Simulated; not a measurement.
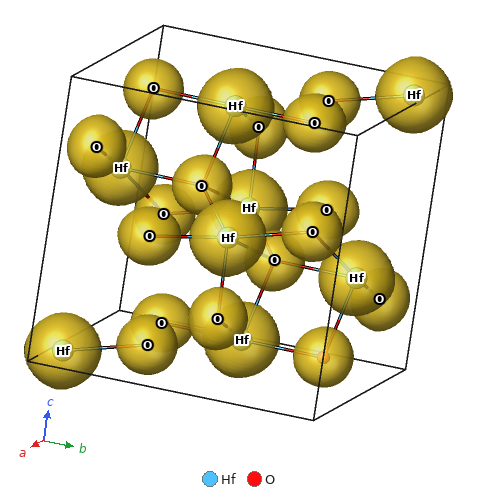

Figure. HfO2. Isosurface of the valence electron density at 1 e/Å³ (yellow), seen slightly off an axis. Sticks mark near contacts.

Space group P2₁/c; a cell that goes back to a database of computed crystals (as listed there, or changed since), not necessarily the ambient phase.

Level of theory: DFT PBE, scalar-relativistic, plane waves, PAW.

In a PAW calculation such maps are meaningful between the atoms, not at the nuclei.

Input

```
crystal:
  lattice:
    - [-4.2677684273, 0.0, -5.2713767587]
    - [5.1608916718, 5.2122247822, -0.0053655985]
    - [5.1608916718, -5.2122247822, -0.0053655985]
  atoms:
    - { symbol: Hf, position: [0.2916335388, 0.0122163587, 0.5551502124] }
    - { symbol: Hf, position: [0.2916335388, 0.5122163587, 0.0551502124] }
    - { symbol: Hf, position: [0.2083664612, 0.4448497876, 0.4877836413] }
    - { symbol: Hf, position: [0.2083664612, 0.9448497876, 0.9877836413] }
    - { symbol: Hf, position: [0.7083664612, 0.4877836413, 0.9448497876] }
    - { symbol: Hf, position: [0.7083664612, 0.9877836413, 0.4448497876] }
    - { symbol: Hf, position: [0.7916335388, 0.0551502124, 0.0122163587] }
    - { symbol: Hf, position: [0.7916335388, 0.5551502124, 0.5122163587] }
    - { symbol: O, position: [0.0233414303, 0.107652838, 0.3648682284] }
    - { symbol: O, position: [0.0233414303, 0.607652838, 0.8648682284] }
    - { symbol: O, position: [0.4766585697, 0.1351317716, 0.892347162] }
    - { symbol: O, position: [0.4766585697, 0.6351317716, 0.392347162] }
    - { symbol: O, position: [0.9766585697, 0.392347162, 0.1351317716] }
    - { symbol: O, position: [0.9766585697, 0.892347162, 0.6351317716] }
    - { symbol: O, position: [0.5233414303, 0.3648682284, 0.607652838] }
    - { symbol: O, position: [0.5233414303, 0.8648682284, 0.107652838] }
    - { symbol: O, position: [0.6515998192, 0.0236983657, 0.6950314553] }
    - { symbol: O, position: [0.6515998192, 0.5236983657, 0.1950314553] }
    - { symbol: O, position: [0.8484001808, 0.8049685447, 0.9763016343] }
    - { symbol: O, position: [0.8484001808, 0.3049685447, 0.4763016343] }
    - { symbol: O, position: [0.3484001808, 0.4763016343, 0.8049685447] }
    - { symbol: O, position: [0.3484001808, 0.9763016343, 0.3049685447] }
    - { symbol: O, position: [0.1515998192, 0.6950314553, 0.5236983657] }
    - { symbol: O, position: [0.1515998192, 0.1950314553, 0.0236983657] }
basis:
  ecutwfc: 420
  xc_grid: 2
kpoints:
  mp_grid: { grid: [2, 2, 2], shift: [0.5, 0.5, 0.5] }
hamiltonian:
  xc: pbe
scf:
  occupations: { method: gaussian, width: 0.01 }
output:
  forces: true
  stress: true
  eigenvalues: true
  write_density: true
  write_potential: true
  elf: true
  volumetric_format: npy
```

Command:

```sh
dft run input.yaml --threads 4 --pin off --max-ram 10240MiB --backend cpu --events-out ev --progress --plain --runs-dir out
```

What does this surface tell about the bonding?

At this value the density breaks into separate islands; it holds about 80 % of the electrons treated as valence (semicore included). It bridges none of the near contacts. It is pinched off along the sampled Hf–O (2.05 Å), Hf–O (2.15 Å) and Hf–O (2.27 Å) contacts. On the grid the lowest density along these lines, outside the cores, is 0.78 e/Å³ (Hf–O, 2.05 Å), 0.62 e/Å³ (Hf–O, 2.15 Å) and 0.46 e/Å³ (Hf–O, 2.27 Å).

Does the calculation give a band gap?

It is gapped, with a Kohn–Sham gap of 4.3 eV on the k-point mesh (the band edges may lie off the mesh, which would make the gap smaller).

Cost: a run of the PBE single point behind this (24 atoms in its input) needed 7.7 s of wall time on 4 threads of Intel Xeon Platinum 8259CL (Skylake/Cascade Lake), with a peak memory of 0.99 GiB. The host was shared with other jobs. The program was a development build.
